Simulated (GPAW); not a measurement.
# CdTe (F-43m) in GPAW: convergence with k mesh

Aim: find how far k mesh must go before the results for CdTe settle, at r2SCAN. This setting moves, with any that are tied to it; all else stays.

Everything below comes from runs of GPAW 26.7.0. Logs are shortened: lines on timing, memory, paths and dates and some standing lists are left out, and cuts for length are marked. The log counts tension as positive stress, the text compression.

## 1. The crystal as given

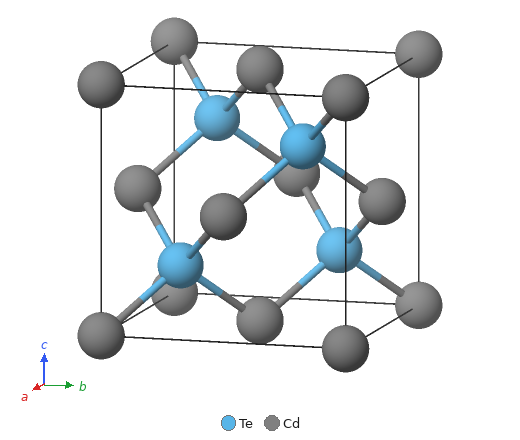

The structure, seen slightly off an axis (tellurium blue, cadmium grey).

## 2. With k mesh 2 × 2 × 2

Contents of run.py:

```python
import numpy as np
from ase.dft.bandgap import bandgap
from ase.io import write
from ase.spacegroup import crystal
from ase.units import Ha
from gpaw import GPAW, PW
from gpaw.hybrids.energy import non_self_consistent_energy
from gpaw.new.pw.nschse import non_self_consistent_matrix_elements

# Te 4c
# Cd 4a
atoms = crystal(['Te', 'Cd'],
                basis=[[0.25, 0.25, 0.25],
                       [0.0, 0.0, 0.0]],
                spacegroup=216, setting=1,  # F-43m
                cellpar=[6.41, 6.41, 6.41, 90.0, 90.0, 90.0],
                primitive_cell=True)

calc = GPAW(mode=PW(400),
            xc='MGGA_X_R2SCAN+MGGA_C_R2SCAN',
            kpts={'size': (2, 2, 2), 'gamma': True},
            occupations={'name': 'fermi-dirac', 'width': 0.001},
            nbands=18,
            convergence={'density': 1e-06, 'bands': 16},
            maxiter=150,
            txt='gpaw.txt')
atoms.calc = calc
energy = atoms.get_potential_energy()
calc.write('gs.gpw')
write('result.traj', atoms)
print(f'Energy: {energy:.6f} eV')
print('Fermi level:', round(calc.get_fermi_level(), 4), 'eV')
print(f'Gap: {bandgap(calc)[0]:.4f} eV, direct: {bandgap(calc, direct=True)[0]:.4f} eV')

calc.write('wfs.gpw', mode='all')
eps = calc.eigenvalues()
free = calc.get_potential_energy(force_consistent=True)
semilocal_x = free + calc.get_xc_difference('MGGA_X_R2SCAN')  # without correlation
exact_x = non_self_consistent_energy(calc, 'EXX').sum()
h_x = non_self_consistent_matrix_elements(GPAW('wfs.gpw').dft, 'MGGA_X_R2SCAN')
h_exx = non_self_consistent_matrix_elements(GPAW('wfs.gpw').dft, 'EXX')
shift = np.einsum('sknn->skn', h_exx - h_x).real * Ha
np.savetxt('shift.dat', shift[..., :16].reshape((-1, 16)), fmt='%.4f')
occupied = eps < calc.get_fermi_level()
for name, a in {'r2SCAN0': 0.25, 'r2SCANh': 0.1, 'r2SCAN50': 0.5}.items():
    levels = (eps + a * shift)[..., :16]
    gap = levels[~occupied[..., :16]].min() - levels[occupied[..., :16]].max()
    print(f'{name}: share {a}, energy {free + a * (exact_x - semilocal_x):.6f} eV, gap {gap:.4f} eV')
```

Potentials or basis: GPAW PAW data sets (gpaw-data 1.2.1), pw.

Command:

```sh
> OMP_NUM_THREADS=1 python run.py
```

Run time: 16 s. Hardware: 1 thread of Arm Neoverse V1, shared host; peak memory 0.42 GiB.

Results:

```yaml
Free_energy: -32.9435 eV
Band_gap_on_the_k_mesh: 1.27 eV, direct
```

## 3. With k mesh 3 × 3 × 3

Edit run.py of step 2 so:

```diff
@@ -20,3 +20,3 @@
             xc='MGGA_X_R2SCAN+MGGA_C_R2SCAN',
-            kpts={'size': (2, 2, 2), 'gamma': True},
+            kpts={'size': (3, 3, 3), 'gamma': True},
             occupations={'name': 'fermi-dirac', 'width': 0.001},
```

Potentials or basis: GPAW PAW data sets (gpaw-data 1.2.1), pw.

Command:

```sh
> OMP_NUM_THREADS=1 python run.py
```

Wall time 31 s (1 thread of Arm Neoverse V1, shared host); peak memory 0.42 GiB.

It converged, with:

| Quantity | Value |
| --- | --- |
| Free energy | -33.9749 eV |
| Band gap on the k mesh | 1.34 eV, direct |

## 4. With k mesh 4 × 4 × 4

Edit run.py of step 3 so:

```diff
@@ -20,3 +20,3 @@
             xc='MGGA_X_R2SCAN+MGGA_C_R2SCAN',
-            kpts={'size': (3, 3, 3), 'gamma': True},
+            kpts={'size': (4, 4, 4), 'gamma': True},
             occupations={'name': 'fermi-dirac', 'width': 0.001},
```

Command:

```sh
> OMP_NUM_THREADS=1 python run.py
```

Wall time 1.9 min (1 thread of Arm Neoverse V1, shared host); peak memory 0.52 GiB.

It converged, with:

| Quantity | Value |
| --- | --- |
| Free energy | -34.1599 eV |
| Band gap on the k mesh | 1.36 eV, direct |

## 5. With k mesh 5 × 5 × 5

Edit run.py of step 4 so:

```diff
@@ -20,3 +20,3 @@
             xc='MGGA_X_R2SCAN+MGGA_C_R2SCAN',
-            kpts={'size': (4, 4, 4), 'gamma': True},
+            kpts={'size': (5, 5, 5), 'gamma': True},
             occupations={'name': 'fermi-dirac', 'width': 0.001},
```

Command:

```sh
> OMP_NUM_THREADS=1 python run.py
```

It took 4.2 min on 1 thread of Arm Neoverse V1, shared host; peak memory 0.55 GiB.

Results (log left out):

| Item | Value |
| --- | --- |
| Free energy | -34.1993 eV |
| Band gap on the k mesh | 1.36 eV, direct |

## 6. With k mesh 6 × 6 × 6

Edit run.py of step 5 so:

```diff
@@ -20,3 +20,3 @@
             xc='MGGA_X_R2SCAN+MGGA_C_R2SCAN',
-            kpts={'size': (5, 5, 5), 'gamma': True},
+            kpts={'size': (6, 6, 6), 'gamma': True},
             occupations={'name': 'fermi-dirac', 'width': 0.001},
```

Potentials or basis: GPAW PAW data sets (gpaw-data 1.2.1), pw.

Command:

```sh
> OMP_NUM_THREADS=1 python run.py
```

gpaw.txt:

```text
__  _  _
 | _ |_)|_||  |
 |__||  | ||/\| - 26.7.0

Input parameters:
  mode=PW(ecut=400.0),
  convergence={'density': 1e-06, 'bands': 16},
  kpts=MonkhorstPack(size=(6, 6, 6), gamma=True),
  maxiter=150,
  nbands=18,
  occupations=Occupations(name='fermi-dirac', width=0.001),
  xc=XC(name='MGGA_X_R2SCAN+MGGA_C_R2SCAN')

Diagonalizing LCAO Hamiltonian
Converting LCAO to pw mode

            Te

       Cd

Atoms  # Å, Bohr magnetons
|   | symbol |        x |        y |        z |    initial magnetic moments |
|---|--------|----------|----------|----------|-----------------------------|
| 0 |     Te | 1.602500 | 1.602500 | 1.602500 | ( 0.0000,  0.0000,  0.0000) |
| 1 |     Cd | 0.000000 | 0.000000 | 0.000000 | ( 0.0000,  0.0000,  0.0000) |

Unit cell  # Å
| periodic |        x |        y |        z |  lengths |    angles |
|----------|----------|----------|----------|----------|-----------|
|      yes | 0.000000 | 3.205000 | 3.205000 | 4.532554 | 60.000000 |
|      yes | 3.205000 | 0.000000 | 3.205000 | 4.532554 | 60.000000 |
|      yes | 3.205000 | 3.205000 | 0.000000 | 4.532554 | 60.000000 |

Number of symmetries: 24
Symmetry operations  # r_c * U_cc + t_c -> r_c
|    | kind |            matrix            |
|----|------|------------------------------|
|  0 |  E   |  1, 0, 0,  0, 1, 0,  0, 0, 1 |
|  1 |  σ   |  1, 0, 0,  0, 0, 1,  0, 1, 0 |
|  2 |  σ   |  1, 0,-1,  0, 1,-1,  0, 0,-1 |
|  3 |  C3  |  1, 0,-1,  0, 0,-1,  0, 1,-1 |
|  4 |  C3  |  1,-1, 0,  0,-1, 1,  0,-1, 0 |
|  5 |  σ   |  1,-1, 0,  0,-1, 0,  0,-1, 1 |
|  6 |  σ   |  0, 1, 0,  1, 0, 0,  0, 0, 1 |
|  7 |  C3  |  0, 1, 0,  0, 0, 1,  1, 0, 0 |
|  8 |  C2  |  0, 1,-1,  1, 0,-1,  0, 0,-1 |
|  9 |  S4  |  0, 1,-1,  0, 0,-1,  1, 0,-1 |
| 10 |  C3  |  0, 0, 1,  1, 0, 0,  0, 1, 0 |
| 11 |  σ   |  0, 0, 1,  0, 1, 0,  1, 0, 0 |
| 12 |  S4  |  0, 0,-1,  1, 0,-1,  0, 1,-1 |
| 13 |  C3  |  0, 0,-1,  0, 1,-1,  1, 0,-1 |
| 14 |  S4  |  0,-1, 1,  1,-1, 0,  0,-1, 0 |
| 15 |  C2  |  0,-1, 1,  0,-1, 0,  1,-1, 0 |
| 16 |  C3  |  0,-1, 0,  1,-1, 0,  0,-1, 1 |
| 17 |  S4  |  0,-1, 0,  0,-1, 1,  1,-1, 0 |
| 18 |  S4  | -1, 1, 0, -1, 0, 1, -1, 0, 0 |
| 19 |  C3  | -1, 1, 0, -1, 0, 0, -1, 0, 1 |
| 20 |  C3  | -1, 0, 1, -1, 1, 0, -1, 0, 0 |
[... 94 lines left out ...]

Reference energy: -336963.801770  # eV

eigensolver:
  PPCG
  Converge bands: 16
  niter=2

density mixing:
  MSR1-Mixer
  Pratt-step length: 0.05
  Maximum mixing coefficient: 0.75
  Old densities: 10
  SVD Regularization: 0.005
  Good broyden scale: 1.0
  Trust region scale: 1.0
  Backstep threshold: 4.0
  History deletion threshold: 6.0
  Fourier metric: weight=20.0, sigma=0.015

occupation numbers:
  Fermi-Dirac:
    width: 0.0010  # eV

poisson solver:
  ecut: 3200.0  # eV

xc functional:
  name: MGGA_X_R2SCAN+MGGA_C_R2SCAN with 2 nearest neighbor stencil

convergence criteria:
- Maximum integral of absolute [dens]ity change: 1e-06 electrons / valence electron
- Maximum [total energy] change in last 3 cyles: 0.0005 eV / valence electron
- Maximum integral of absolute [eigenst]ate change: 4e-08 eV^2 / valence electron
maximum number of iterations: 150

SCF iterations
|iter     | |      energy | eigst |  dens |
|---------|-|-------------|-------|-------|
|iter:   1| |  -36.094810 | +1.89 |       |
|iter:   2| |  -34.267318 | +0.20 | -1.32 |
|iter:   3| |  -34.369539 | -0.95 | -1.27 |
|iter:   4| |  -34.220128 | -1.57 | -1.23 |
|iter:   5| |  -34.208928 | -2.46 | -1.61 |
|iter:   6| |  -34.210759 | -3.35 | -2.28 |
|iter:   7| |  -34.210662c| -4.24 | -2.82 |
|iter:   8| |  -34.210667c| -5.00 | -3.70 |
|iter:   9| |  -34.210667c| -5.66 | -4.22 |
|iter:  10| |  -34.210667c| -6.37 | -4.47 |
|iter:  11| |  -34.210667c| -6.90 | -5.57 |
|iter:  12| |  -34.210667c| -7.68c| -6.09c|

Converged in 12 steps
Energy contributions relative to reference atoms: (reference = -336963.801770)

Energy contributions:
  Kinetic:          26.364635
  Coulomb:         -23.360419
  Zero:              0.106954
  External:          0.000000
  Xc:              -37.321838
  Entropy:          -0.000000
  Spinorbit:         0.000000
  ----------------------------
  Free energy:     -34.210667
  Extrapolated:    -34.210667

dipole moment: (-25.654398, -25.654398, -25.654398)  # |e|*Ang

Fermi level: 4.615
Eigenvalues  # (at kpt = [0.000, 0.000, 0.000])
| band index |      eig [eV] | occ [0-2] |
|------------|---------------|-----------|
|          0 |        -7.877 |     2.000 |
|          1 |        -4.793 |     2.000 |
|          2 |        -4.793 |     2.000 |
|          3 |        -4.793 |     2.000 |
|          4 |        -4.473 |     2.000 |
|          5 |        -4.473 |     2.000 |
[... 10 lines left out ...]
|         16 |        14.513 |     0.000 |
|         17 |        14.513 |     0.000 |

Gap: 1.364 eV
Transition (v -> c):
  (s=0, k=0, n=8, [0.00, 0.00, 0.00]) -> (s=0, k=0, n=9, [0.00, 0.00, 0.00])
No difference between direct/indirect transitions
# Writing to gs.gpw (mode='')

# Writing to wfs.gpw (mode='all')
```

It took 11 min on 1 thread of Arm Neoverse V1, shared host; peak memory 0.76 GiB.

Results:

| Property | Result |
| --- | --- |
| Free energy | -34.2107 eV |
| Band gap on the k mesh | 1.36 eV, direct |

## 7. The series at a glance

| k mesh | energy less the tightest run, at zero smearing (meV/atom) | gap on the mesh (eV) | SCF cycles | CPU time (s) | peak memory (GiB) |
| --- | --- | --- | --- | --- | --- |
| 2 × 2 × 2 | 633.57 | 1.266 | 14 | 16 | 0.42 |
| 3 × 3 × 3 | 117.87 | 1.337 | 12 | 31 | 0.42 |
| 4 × 4 × 4 | 25.38 | 1.356 | 13 | 110 | 0.52 |
| 5 × 5 × 5 | 5.68 | 1.362 | 12 | 250 | 0.55 |
| 6 × 6 × 6 | 0.00 | 1.364 | 12 | 660 | 0.76 |

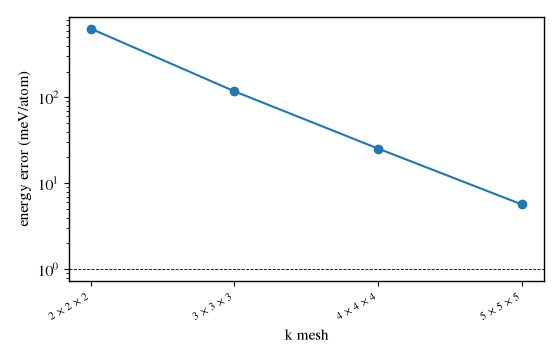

Size of the energy error against the tightest run, which is left out; errors under 0.01 meV/atom are drawn at 0.01, and the dashed line marks 1 meV/atom.

Against the tightest run, the gap on the mesh stays within 0.01 eV from 4 × 4 × 4 on. Not settled before the last step: the energy (to 1 meV/atom). Meshes of other sizes hit other points, so gaps and Fermi surfaces needn't settle smoothly. The tightest run that finished is the yardstick and may itself not be fully converged.

Caveats: energy and the plain gap are those of the semilocal run; the hybrids' values are one shot on its orbitals and mesh; spin-orbit coupling is left out, which moves the levels of the heavy elements.
